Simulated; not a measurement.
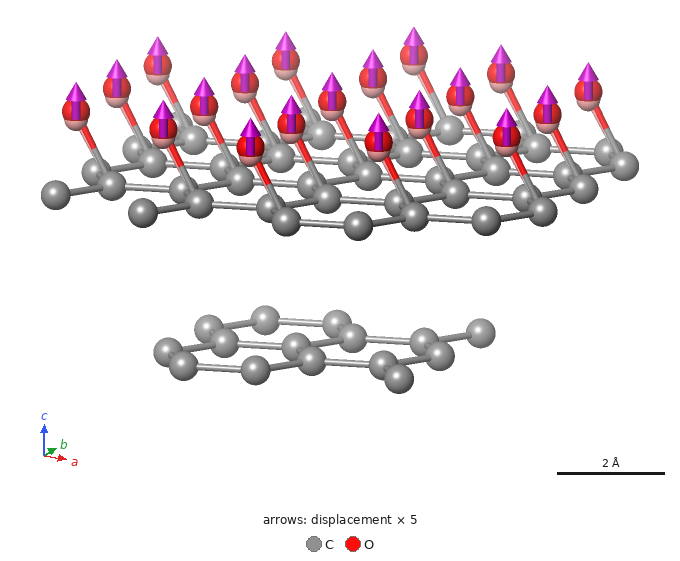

This is a constrained relaxation of a slab of composition C₈O (cut from the P6_3/mmc phase). The starting structure is drawn faded, the final one solid; purple arrows show the displacements, magnified 5 times.

Style: ball-and-stick. Shown: the atoms within 5.8 Å of the atom that moves most (axes of the 2 × 3 repeat of the cell, outlined in the plane, without the vacuum), slightly off an axis.

Case: O over the place (0/4, 2/4) of the surface cell, its height relaxed. The slab is the (0 0 1) face of C with O on it. 8 atoms are held fixed.

The calculation used DFT PBE+D3(BJ), scalar-relativistic, plane waves, PAW. (plane-wave cutoff 420 eV; k-point mesh 12 × 12 × 1; occupations gaussian; smearing width 0.1 eV; no spin polarisation; dipole correction; atoms relaxed in a fixed cell; force threshold 0.02 eV/Å; at most 25 steps)

Atoms of which element are displaced furthest, and by how much?

Oxygen: up to 0.14 Å, against 0.00 Å for carbon.

Describe the change and its energy.

The atom that moves furthest is the O atom (0.14 Å along the normal (+c)). C stays in place. The lattice vectors keep their values. Some distances before and after: C–O 1.430 → 1.556 Å. Among the angles between lasting bonds that change: C–C–O 119.8° → 117.2°. Over 3 accepted moves (4 points after the start) the energy falls by 0.308 eV per cell of the calculation. The largest force component left free by the constraints goes from 4.8 to 0.00095 eV/Å. 1 step only repeated the SCF at the same geometry. The run took 80 s on 2 threads of Arm Neoverse V1, with other jobs on the host, peak memory 0.46 GiB.

Limits of the set-up: the periodic images lie only 2.5 Å apart, so the values are limited by the cell's size.
